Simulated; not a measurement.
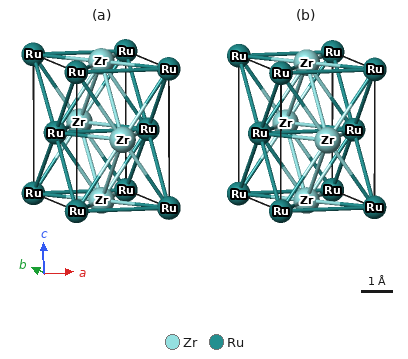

The structure of solid ZrRu (set up in P1) before (left) and after (right) a relaxation, at one scale.

The picture is a ball-and-stick view of the cell of the calculation, seen slightly off an axis.

Case: cell sheared at random, sigma 0.01, atoms nudged by 0.01 Å; relaxed back.

Level of theory: DFT PBE, scalar-relativistic, plane waves, PAW. (plane-wave cutoff 420 eV; k-point mesh 10 × 8 × 8; occupations gaussian; smearing width 0.15 eV; no spin polarisation; cell and atoms relaxed; force threshold 0.01 eV/Å; at most 80 steps)

**What changed between the two?**

A Zr atom moves most relative to the cell: 0.014 Å along [2 −3 −1]. By element the largest moves are Zr 0.014 Å, Ru 0.013 Å. The volume changes by −0.1 %, with a 3.216 → 3.268 Å (+1.6 %), b 4.665 → 4.624 Å (−0.9 %), c 4.660 → 4.624 Å (−0.8 %), α 89.7° → 90.0°, β 90.3° → 90.0°, γ 90.5° → 90.0°. Near-neighbour distances that change, for instance: Zr–Zr 3.322 → 3.270 Å, Ru–Ru 3.216 → 3.268 Å, Zr–Zr 3.216 → 3.268 Å, Ru–Ru 3.309 → 3.270 Å. The space group (tolerance 0.01 Å) goes from P1 (No. 1) to Pm-3m (No. 221). The energy falls by 6.5 meV per atom in 2 accepted moves (4 points after the start). The largest force component goes from 0.16 to 0.0018 eV/Å. The pressure goes from −0.02 to 0.03 GPa. The line search rejected the trial step at point 1 of the run, counted from 0. At 1 point the geometry stayed and the basis and grid were re-selected for the new cell (energy shift of less than 0.05 meV per atom at most each time).

Run time: the PBE cell relaxation behind this (4 atoms in its input) took 2.8 min on one thread of Intel Xeon 6975P-C (Granite Rapids), with a peak memory of 0.84 GiB. Launch command: `dft run input.yaml --threads 1 --pin off --max-ram 2560MiB --backend cpu --events-out ev --progress --plain --runs-dir out`. The host was shared with other jobs. The program was a development build.
